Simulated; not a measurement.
System: Cu.

```yaml
crystal:
  lattice:
    - [3.56339, 0.00000, 0.00000]
    - [0.00000, 3.56339, 0.00000]
    - [0.00000, 0.00000, 3.56339]
  atoms:
    - { symbol: Cu, position: [0.00000, 0.00000, 0.00000] }
    - { symbol: Cu, position: [0.50000, 0.50000, 0.00000] }
    - { symbol: Cu, position: [0.50000, 0.00000, 0.50000] }
    - { symbol: Cu, position: [0.00000, 0.50000, 0.50000] }
```

Space group Fm-3m; computed without spin polarisation.

All numbers below come from DFT PBEsol, scalar-relativistic, plane waves, PAW.

### Predict the valence pseudo-density and electron localisation function between the atoms.

Cu–Cu (2.52 Å): ρ at the midpoint is about 0.29 e/Å³; the ELF is about 0.20 at the midpoint; no shared electron pair shows on this line.

### Does the calculation make it a metal, or give it a gap?

It has no gap at the Fermi level in this calculation.

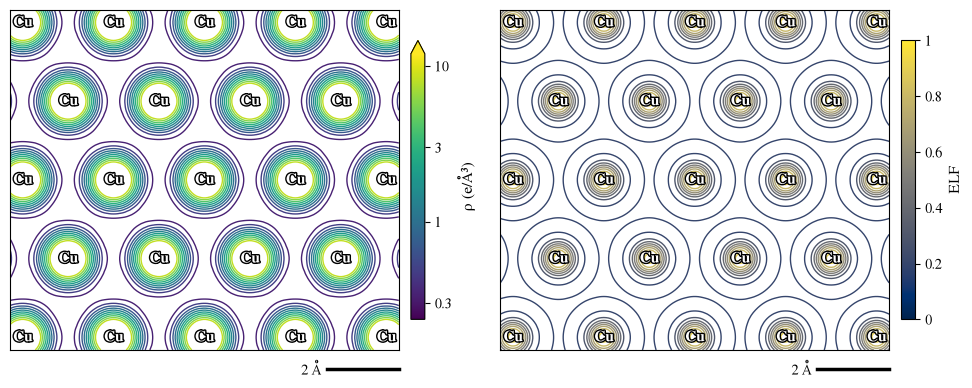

Computed valence pseudo-density and electron localisation function on the (111) plane of the conventional cell, in this order. 

Core electrons are frozen (PAW), and the valence fields are smoothed inside the atomic spheres.

Timing: the PBEsol cell relaxation behind this took 17 s on one thread of Arm Neoverse V1, with a peak memory of 0.33 GiB. Command: `dft run input.yaml --threads 1 --pin off --max-ram 2560MiB --backend cpu --events-out ev --progress --plain --runs-dir out`. The host was shared, so the time is rough. The program was a development build.
